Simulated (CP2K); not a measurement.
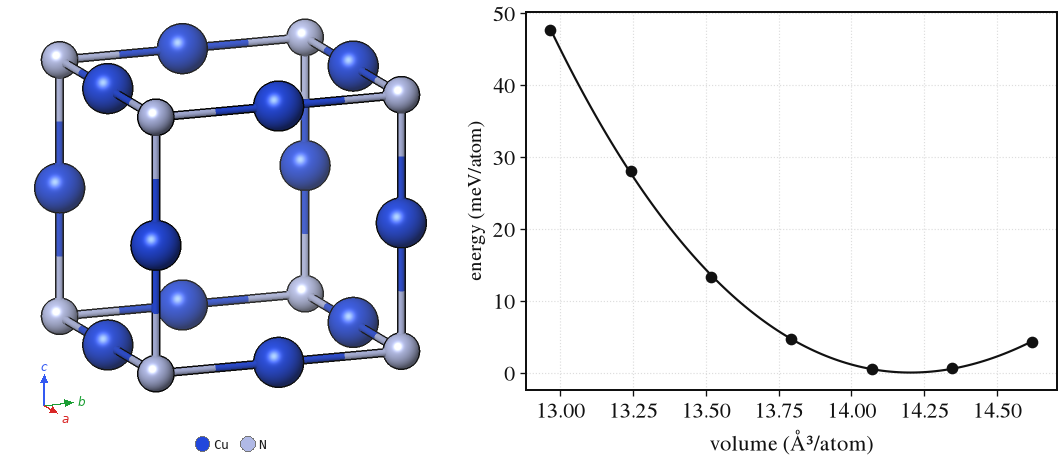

The picture above shows the energy against volume for Cu₃N, space group Pm-3m (No. 221). The conventional cell is drawn beside the plot.

Structure:
```
CELL_PARAMETERS angstrom
3.80700 0.00000 0.00000
0.00000 3.80700 0.00000
0.00000 0.00000 3.80700
ATOMIC_POSITIONS crystal
Cu 0.00000 0.00000 0.50000
Cu 0.00000 0.50000 0.00000
Cu 0.50000 0.00000 0.00000
N 0.00000 0.00000 0.00000
```

Computed with CP2K 2026.2: DFT in Gaussian orbitals with a plane-wave density, no spin polarisation; energies at scaled volumes of the given cell, shape and fractions fixed, counted from the fit's minimum, third-order Birch-Murnaghan fit. Level: PBE.

- k mesh: 7×7×7
- occupations: Fermi–Dirac
- smearing width: 0.05 eV
- potentials: GTH PBE with UZH TZVP basis
- density cutoff: 6123 eV
- program settings: ngrids 5, basis sets Cu TZVP-MOLOPT-PBE-GTH-q11, basis sets N TZVP-MOLOPT-PBE-GTH-q5, cutoff ry 450 Ry, rel cutoff ry 60 Ry

From this curve and the settings, what does the calculation give for the pressure at the same points?

The pressure falls from 13.15 GPa at volume 12.97 Å³/atom to −3.14 GPa at 14.62 Å³/atom, and changes sign near 14.21 Å³/atom.

| volume (Å³/atom) | pressure (GPa) |
| --- | --- |
| 12.97 | 13.15 |
| 13.24 | 9.63 |
| 13.52 | 6.44 |
| 13.79 | 3.63 |
| 14.07 | 1.12 |
| 14.35 | −1.13 |
| 14.62 | −3.14 |

The PBE equation of state behind this (4 atoms in its input) took 17 min on one thread of Arm Neoverse V1. The host was shared with other jobs.
